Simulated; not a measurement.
In₁₆BSe₁₅ (charge −1): single-point calculation (part 2 of 2)

The same run, continued: In₁₆BSe₁₅ (defect cell, 32 atoms in the cell, total charge −1); DFT PBE, scalar-relativistic, plane waves, PAW, spin-polarised; cutoff 420 eV, 3×3×1 k-mesh, Gaussian smearing of 0.05 eV, collinear spins. The structure derives from an entry of the Crystallography Open Database.

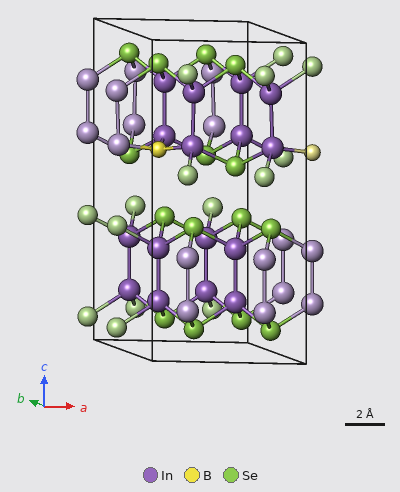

Fig. 1: The structure (ball-and-stick view of the cell of the calculation, seen slightly off an axis; neighbours outside the cell are drawn fainter). An atom can appear more than once, as a periodic image.

Log, continued
```
--- Forces (eV/Å), atoms counted from 1 ---
  atom   1  In     0.00001965    -0.00042144    -0.01784256
  atom   2  In    -0.00191605    -0.00076421    -0.00027968
  atom   3  In     0.00022161     0.00203787    -0.00032914
  atom   4  In     0.00213256    -0.00066428    -0.00127367
  atom   5  In    -0.42311079     0.23043808     0.06108879
  atom   6  In     0.00684902    -0.48759100     0.06583025
  atom   7  In     0.42653653     0.23305898     0.05708989
  atom   8  In     0.00392869    -0.00173662    -0.07030094
  atom   9  In     0.00019678     0.00048284    -0.01408628
  atom  10  In    -0.00343484    -0.00196509     0.00811127
  atom  11  In    -0.00017857     0.00454995     0.00767996
  atom  12  In     0.00360059    -0.00234416     0.00827213
  atom  13  In     0.07383627    -0.04099532    -0.29936296
  atom  14  In     0.00088974     0.08473131    -0.31470335
  atom  15  In    -0.07312294    -0.04160744    -0.30793584
  atom  16  In    -0.00089890     0.00028953     0.01546595
  atom  17  B     -0.00650775     0.01012887    -0.06409542
  atom  18  Se    -0.02979463    -0.01156400    -0.02137363
  atom  19  Se    -0.00020486     0.03611861    -0.01925445
  atom  20  Se     0.02470373    -0.01388044    -0.02123849
  atom  21  Se    -0.00483003     0.00298088    -0.00305077
  atom  22  Se     0.00041287    -0.00579217    -0.00357194
  atom  23  Se     0.00515639     0.00282951    -0.00356755
  atom  24  Se     0.00004363    -0.00027092     0.00291205
  atom  25  Se    -0.00019789     0.00092800     0.19428794
  atom  26  Se    -0.08946283    -0.04624970     0.23681379
  atom  27  Se    -0.00369616     0.09671144     0.23352339
  atom  28  Se     0.08889830    -0.04875172     0.23876507
  atom  29  Se     0.00400527    -0.00320227     0.00705037
  atom  30  Se    -0.00033049     0.00496206     0.00815915
  atom  31  Se    -0.00396328    -0.00244524     0.00860685
  atom  32  Se     0.00021824    -0.00000182     0.00863466
  max |Σ_I F_I| component: 2.48e-5 eV/Å
--- Band table (eV; the first three rows and the last of 10) ---
  k-point 0 ↑: bands = ["-41.1231", "-41.1231", "-41.1229", "-41.1229", "-41.1228", "-41.1227", "-41.1218", "-41.1218", "-41.1152", "-41.1151", ... 62 levels left out ..., "-40.2141", "-40.2139", "-40.2059", "-8.5965", "-8.5965", "-8.5947", "-8.4949", "-8.4948", "-8.4947", "-8.4900", "-8.4371", "-8.4296", "-8.4294", "-8.3113", "-8.3112", "-8.3063", "-8.3062", "-8.3053", "-8.2467", "-8.2466", "-8.2456", "-8.2286", "-8.2286", "-8.2204", "-8.2203", "-8.1610", "-8.1608", "-8.1600", "-8.1577",
      "-8.1576", "-8.1542", "-8.1122", "-8.1122", "-8.1109", "-8.0570", "-8.0570", "-8.0555", "-8.0494", "-8.0494", "-8.0211", "-7.8905", "-7.8900", "-7.8899", "-7.7721", "-7.7717", "-7.7553", "-7.6630", "-7.6628", "-7.5797", "-7.5208", "-7.5206", "-7.4140", "-7.4134", "-7.3892", "-7.3727", "-7.3725", "-7.3402", "-7.3385", "-7.2793", "-7.2716", "-7.2706", "-7.2701", "-7.2334", "-7.2332", "-7.2301", "-7.2028", "-7.2020", "-7.1751", "-7.1655",
      "-7.1647", "-7.1224", "-6.9993", "-6.9889", "-6.9883", "-6.9873", "-6.9696", "-6.9163", "-6.9154", "-6.9098", "-6.8876", "-6.8870", "-6.8601", "-6.8474", "-6.8104", "-6.8087", "-6.1055", "-5.8907", "-5.8906", "-5.8884", "-5.8205", "-5.8188", "-5.8187", "-5.7801", "-5.0869", "-5.0860", "-5.0152", "-5.0046", "-5.0027", "-0.0187", "-0.0052", "-0.0050", "0.0440", "0.2084", "0.7467", "0.7558", "0.7560", "0.7711", "0.9944", "0.9969",
      "1.4860", "1.7980", "1.8000", "2.0205", "2.4223", "2.9720", "2.9726", "2.9958", "3.6726", "3.9317", "3.9326", "3.9595", "3.9682", "3.9686", "3.9753", "4.0293", "4.0316", "4.1488", "4.1521", "4.1524", "4.3785", "4.5196", "4.5201", "4.5272", "4.8165", "4.8170", "4.8213", "4.8719", "4.8740", "4.9779", "5.0080", "5.0081", "5.0809", "5.0810", "5.2241", "5.2259", "5.2291", "5.4550", "5.6343", "5.6402",
      "5.8551", "5.8560", "6.4812", "6.9707", "6.9787", "7.0505", "7.6789", "7.7613", "7.7633", "7.7643", "7.7808", "7.7814", "7.8510", "8.4097", "8.4680", "8.8035", "8.8147", "8.8153", "9.1402", "9.1420", "9.4484", "9.6422", "9.9111", "9.9116", "9.9419", "10.0176", "10.0183", "10.1188", "10.5081", "10.5081", "10.7180", "10.7185", "10.7216", "10.8668", "10.8682", "11.1438", "11.1473", "11.1509", "11.4376", "11.4487",
      "11.4495", "11.7668", "11.7669", "11.7682", "11.7933", "12.2537", "12.2580", "12.6727", "12.7349", "12.7359", "12.7853"]
  k-point 1 ↑: bands = ["-41.1231", "-41.1230", "-41.1229", "-41.1229", "-41.1228", "-41.1227", "-41.1218", "-41.1218", "-41.1151", "-41.1151", ... 62 levels left out ..., "-40.2141", "-40.2139", "-40.2059", "-8.5854", "-8.5840", "-8.5512", "-8.4927", "-8.4874", "-8.4865", "-8.4441", "-8.4377", "-8.4303", "-8.4301", "-8.3818", "-8.3182", "-8.3167", "-8.3159", "-8.3076", "-8.3041", "-8.2403", "-8.2348", "-8.2338", "-8.2269", "-8.2117", "-8.2070", "-8.1778", "-8.1746", "-8.1738", "-8.1729",
      "-8.1711", "-8.1681", "-8.1051", "-8.1010", "-8.0997", "-8.0861", "-8.0639", "-8.0627", "-8.0552", "-8.0514", "-7.9606", "-7.9096", "-7.8928", "-7.8925", "-7.7659", "-7.7557", "-7.7518", "-7.6587", "-7.6473", "-7.5589", "-7.5184", "-7.5176", "-7.4656", "-7.4091", "-7.3816", "-7.3710", "-7.3672", "-7.3444", "-7.3416", "-7.3167", "-7.2961", "-7.2868", "-7.2696", "-7.2393", "-7.2252", "-7.2209", "-7.2102", "-7.2046", "-7.1900", "-7.1725",
      "-7.1546", "-7.0884", "-7.0169", "-7.0148", "-6.9839", "-6.9469", "-6.9169", "-6.9119", "-6.9081", "-6.8873", "-6.8744", "-6.8733", "-6.8299", "-6.8124", "-6.7249", "-6.6089", "-6.1924", "-6.1029", "-5.8952", "-5.8931", "-5.8593", "-5.8232", "-5.8214", "-5.6295", "-5.3446", "-5.1953", "-5.0887", "-5.0329", "-5.0036", "-0.1415", "0.1327", "0.1400", "0.2783", "0.3204", "0.9382", "0.9643", "0.9699", "1.1532", "1.2964", "1.3518",
      "1.7127", "2.0254", "2.0440", "2.3115", "2.6651", "2.8170", "2.9253", "2.9334", "3.3226", "3.3681", "3.4145", "3.4200", "3.5001", "3.6356", "3.8206", "3.8603", "3.9232", "3.9840", "3.9981", "4.0674", "4.1947", "4.2033", "4.2970", "4.3501", "4.4489", "4.5077", "4.5885", "4.7044", "4.7420", "4.7455", "4.8023", "4.8114", "5.0017", "5.0167", "5.0852", "5.2296", "5.3148", "5.3519", "5.5630", "5.5953",
      "5.6966", "5.7558", "6.2957", "6.6560", "6.8827", "7.9730", "8.0285", "8.0759", "8.1484", "8.2824", "8.2879", "8.3549", "8.3800", "8.9662", "9.0006", "9.0889", "9.1172", "9.1566", "9.4898", "9.8162", "9.8213", "9.8915", "9.9414", "9.9998", "10.0572", "10.2347", "10.3453", "10.4866", "10.4884", "10.6862", "10.7032", "10.7244", "10.7956", "10.8409", "10.8859", "11.0017", "11.0624", "11.2439", "11.2829", "11.5801",
      "11.6798", "11.7136", "11.8203", "11.9542", "12.1694", "12.2787", "12.2921", "12.3006", "12.4210", "12.4305", "12.8442"]
  k-point 2 ↑: bands = ["-41.1231", "-41.1230", "-41.1229", "-41.1228", "-41.1228", "-41.1227", "-41.1218", "-41.1218", "-41.1151", "-41.1151", ... 62 levels left out ..., "-40.2141", "-40.2139", "-40.2059", "-8.5855", "-8.5839", "-8.5512", "-8.4927", "-8.4875", "-8.4865", "-8.4442", "-8.4376", "-8.4303", "-8.4301", "-8.3818", "-8.3183", "-8.3167", "-8.3159", "-8.3078", "-8.3039", "-8.2403", "-8.2349", "-8.2337", "-8.2269", "-8.2116", "-8.2070", "-8.1778", "-8.1746", "-8.1740", "-8.1728",
      "-8.1711", "-8.1680", "-8.1051", "-8.1011", "-8.0997", "-8.0861", "-8.0640", "-8.0626", "-8.0553", "-8.0514", "-7.9606", "-7.9096", "-7.8929", "-7.8924", "-7.7662", "-7.7557", "-7.7515", "-7.6587", "-7.6472", "-7.5588", "-7.5184", "-7.5175", "-7.4651", "-7.4095", "-7.3815", "-7.3711", "-7.3670", "-7.3461", "-7.3402", "-7.3168", "-7.2968", "-7.2867", "-7.2691", "-7.2390", "-7.2256", "-7.2206", "-7.2112", "-7.2039", "-7.1899", "-7.1726",
      "-7.1544", "-7.0886", "-7.0162", "-7.0150", "-6.9843", "-6.9471", "-6.9178", "-6.9114", "-6.9072", "-6.8878", "-6.8742", "-6.8734", "-6.8283", "-6.8138", "-6.7249", "-6.6089", "-6.1924", "-6.1029", "-5.8952", "-5.8930", "-5.8594", "-5.8232", "-5.8213", "-5.6297", "-5.3446", "-5.1940", "-5.0892", "-5.0325", "-5.0047", "-0.1413", "0.1327", "0.1400", "0.2781", "0.3205", "0.9390", "0.9644", "0.9699", "1.1545", "1.2914", "1.3517",
      "1.7142", "2.0256", "2.0460", "2.3113", "2.6643", "2.8167", "2.9252", "2.9334", "3.3238", "3.3679", "3.4146", "3.4198", "3.4983", "3.6370", "3.8207", "3.8609", "3.9246", "3.9836", "3.9972", "4.0679", "4.1948", "4.2020", "4.2982", "4.3501", "4.4478", "4.5076", "4.5874", "4.7044", "4.7423", "4.7453", "4.8021", "4.8113", "5.0046", "5.0142", "5.0845", "5.2296", "5.3146", "5.3525", "5.5630", "5.5952",
      "5.6979", "5.7562", "6.2954", "6.6509", "6.8871", "7.9729", "8.0282", "8.0761", "8.1485", "8.2822", "8.2879", "8.3547", "8.3802", "8.9659", "9.0007", "9.0888", "9.1149", "9.1577", "9.4919", "9.8137", "9.8207", "9.8915", "9.9410", "9.9979", "10.0581", "10.2375", "10.3454", "10.4867", "10.4881", "10.6863", "10.7031", "10.7242", "10.7956", "10.8422", "10.8856", "11.0015", "11.0623", "11.2455", "11.2846", "11.5786",
      "11.6758", "11.7177", "11.8231", "11.9572", "12.1692", "12.2780", "12.2911", "12.3006", "12.4191", "12.4290", "12.8425"]
  k-point 4 ↓: bands = ["-41.1231", "-41.1230", "-41.1229", "-41.1229", "-41.1228", "-41.1227", "-41.1218", "-41.1218", "-41.1151", "-41.1151", ... 62 levels left out ..., "-40.2141", "-40.2139", "-40.2059", "-8.5855", "-8.5839", "-8.5512", "-8.4927", "-8.4875", "-8.4865", "-8.4441", "-8.4377", "-8.4303", "-8.4300", "-8.3818", "-8.3182", "-8.3167", "-8.3159", "-8.3078", "-8.3040", "-8.2403", "-8.2349", "-8.2337", "-8.2269", "-8.2117", "-8.2070", "-8.1778", "-8.1746", "-8.1739", "-8.1729",
      "-8.1711", "-8.1681", "-8.1051", "-8.1010", "-8.0997", "-8.0861", "-8.0640", "-8.0627", "-8.0552", "-8.0514", "-7.9606", "-7.9096", "-7.8928", "-7.8925", "-7.7661", "-7.7557", "-7.7515", "-7.6586", "-7.6473", "-7.5589", "-7.5182", "-7.5177", "-7.4656", "-7.4093", "-7.3816", "-7.3709", "-7.3670", "-7.3462", "-7.3403", "-7.3161", "-7.2964", "-7.2867", "-7.2695", "-7.2390", "-7.2256", "-7.2207", "-7.2107", "-7.2041", "-7.1900", "-7.1723",
      "-7.1550", "-7.0883", "-7.0171", "-7.0148", "-6.9836", "-6.9472", "-6.9173", "-6.9119", "-6.9077", "-6.8873", "-6.8744", "-6.8733", "-6.8292", "-6.8130", "-6.7249", "-6.6089", "-6.1924", "-6.1029", "-5.8952", "-5.8931", "-5.8594", "-5.8232", "-5.8214", "-5.6298", "-5.3445", "-5.1933", "-5.0895", "-5.0323", "-5.0052", "-0.1414", "0.1325", "0.1402", "0.2783", "0.3204", "0.9394", "0.9644", "0.9699", "1.1544", "1.2910", "1.3516",
      "1.7151", "2.0266", "2.0456", "2.3113", "2.6638", "2.8165", "2.9250", "2.9334", "3.3237", "3.3676", "3.4142", "3.4202", "3.4983", "3.6375", "3.8206", "3.8605", "3.9244", "3.9837", "3.9968", "4.0675", "4.1947", "4.2025", "4.2977", "4.3500", "4.4473", "4.5081", "4.5886", "4.7044", "4.7427", "4.7458", "4.8010", "4.8114", "5.0051", "5.0147", "5.0848", "5.2293", "5.3143", "5.3515", "5.5630", "5.5958",
      "5.6988", "5.7555", "6.2947", "6.6502", "6.8892", "7.9731", "8.0285", "8.0755", "8.1488", "8.2823", "8.2877", "8.3550", "8.3796", "8.9662", "9.0007", "9.0884", "9.1143", "9.1586", "9.4909", "9.8133", "9.8201", "9.8915", "9.9415", "9.9975", "10.0569", "10.2387", "10.3455", "10.4865", "10.4882", "10.6866", "10.7031", "10.7244", "10.7955", "10.8421", "10.8857", "11.0021", "11.0615", "11.2461", "11.2847", "11.5768",
      "11.6750", "11.7200", "11.8240", "11.9574", "12.1694", "12.2784", "12.2914", "12.3008", "12.4189", "12.4290", "12.8423"]
--- Löwdin populations: 32 sites ---
  site symbol       q [e]    m [muB]
     0     In     12.7916    -0.0000
     1     In     12.7912    -0.0000
     2     In     12.7911    -0.0000
     3     In     12.7911    -0.0000
     4     In     12.7692    -0.0000
     5     In     12.7692    -0.0000
     6     In     12.7695    -0.0000
     7     In     12.7585    -0.0000
     8     In     12.7903    -0.0000
     9     In     12.7901     0.0000
    10     In     12.7903     0.0000
    11     In     12.7902     0.0000
    12     In     12.7910    -0.0000
    13     In     12.7907    -0.0000
    14     In     12.7909    -0.0000
    15     In     12.7697     0.0000
    16      B      3.5339     0.0000
    17     Se     16.2373     0.0000
    18     Se     16.2370     0.0000
    19     Se     16.2374     0.0000
    20     Se     16.1694     0.0000
    21     Se     16.1695     0.0000
    22     Se     16.1696     0.0000
    23     Se     16.1671     0.0000
    24     Se     16.2514    -0.0000
    25     Se     16.2488    -0.0000
    26     Se     16.2487    -0.0000
    27     Se     16.2489    -0.0000
    28     Se     16.1767    -0.0000
    29     Se     16.1768    -0.0000
    30     Se     16.1767    -0.0000
    31     Se     16.1691     0.0000
  spilling = 0.001874 (of n_electrons = 452.000000)
--- Bader charges: 32 sites ---
  site symbol  charge [e]  shift [e]    m [muB]
     0     In      0.6748     0.0016     0.0000
     1     In      0.6692     0.0016     0.0000
     2     In      0.6693     0.0016     0.0000
     3     In      0.6693     0.0016     0.0000
     4     In      0.6068     0.0021     0.0000
     5     In      0.6065     0.0021     0.0000
     6     In      0.6058     0.0021     0.0000
     7     In      0.6979     0.0016     0.0000
     8     In      0.6604     0.0016     0.0000
     9     In      0.6687     0.0016     0.0000
    10     In      0.6685     0.0016     0.0000
    11     In      0.6687     0.0016     0.0000
    12     In      0.6111     0.0015     0.0000
    13     In      0.6115     0.0015     0.0000
    14     In      0.6123     0.0015     0.0000
    15     In      0.6865     0.0017     0.0000
    16      B     -0.5658     0.0029     0.0000
    17     Se     -0.7505     0.0017     0.0000
    18     Se     -0.7500     0.0017     0.0000
    19     Se     -0.7506     0.0016     0.0000
    20     Se     -0.6874     0.0016     0.0000
    21     Se     -0.6875     0.0016     0.0000
    22     Se     -0.6876     0.0016     0.0000
    23     Se     -0.6863     0.0016     0.0000
    24     Se     -0.7630     0.0015     0.0000
    25     Se     -0.7565     0.0016     0.0000
    26     Se     -0.7563     0.0016     0.0000
    27     Se     -0.7567     0.0016     0.0000
    28     Se     -0.6996     0.0016     0.0000
    29     Se     -0.6998     0.0016     0.0000
    30     Se     -0.6995     0.0016     0.0000
    31     Se     -0.6902     0.0016     0.0000
  estimated error of the sums over rays = 3.5e-4 e
```

Summary

- outcome: converged
- electrons treated: 452
- free energy: −171762.8888 eV
- Fermi energy: 7.021 eV
- gap on the k-point mesh: 0.07 eV
- net moment of the cell: 0.00 μB
- integrated absolute moment: 0.00 μB
- largest force (length of the vector): 0.492 eV/Å
- hardware: 4 threads of AMD EPYC (Zen 3), 32 GiB of memory available, shared host
- wall time: 4.8 min (CPU time 19 min)
- peak memory: 5.6 GiB

Notes

The program warns: starting moments were lost or changed. The cell is charged and computed with a neutralising background, so its energy and pressure depend on the cell and aren't those of a real crystal.
